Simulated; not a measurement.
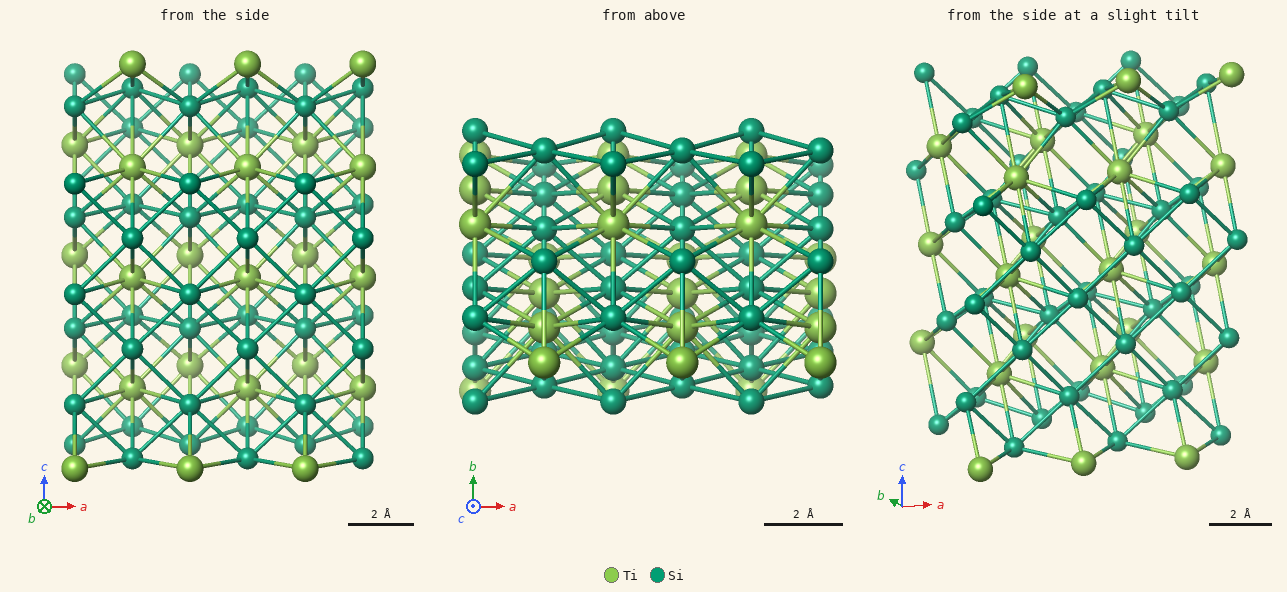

A ball-and-stick picture of a periodic slab, seen from the side, from above and from the side at a slight tilt. The surface normal points up in side views; the vacuum is left out. 3×1 cells are drawn in the plane, with atoms at the edges repeated.

The cell holds 8 Ti, 16 Si. The slab was cut from bulk TiSi2 (Cmcm).

Q: How far apart are the outermost atoms along the normal?

A: About 13 Å from the lowest to the highest atom.

Q: Which crystal face is exposed?

A: (1 1 0).

Computational set-up: DFT r2SCAN, scalar-relativistic, plane waves, PAW, wavefunction cutoff 500 eV, k-grid 10×5×1, Gaussian smearing of 0.1 eV, no spin polarisation.

Q: What is the work function on either side?

A: 3.38 eV on both faces.

The model was built from a structure based on an entry of the Materials Project, from which, or from its relaxed cell, a slab was cut. The atoms were relaxed in a fixed cell with DFT r2SCAN, scalar-relativistic, plane waves, PAW.

Timing: the r2SCAN relaxation behind this (24 atoms in its input) took 9.2 min on 2 threads of Intel Xeon 6975P-C (Granite Rapids), with a peak memory of 3.5 GiB. The host was shared with other jobs. The program was a development build.
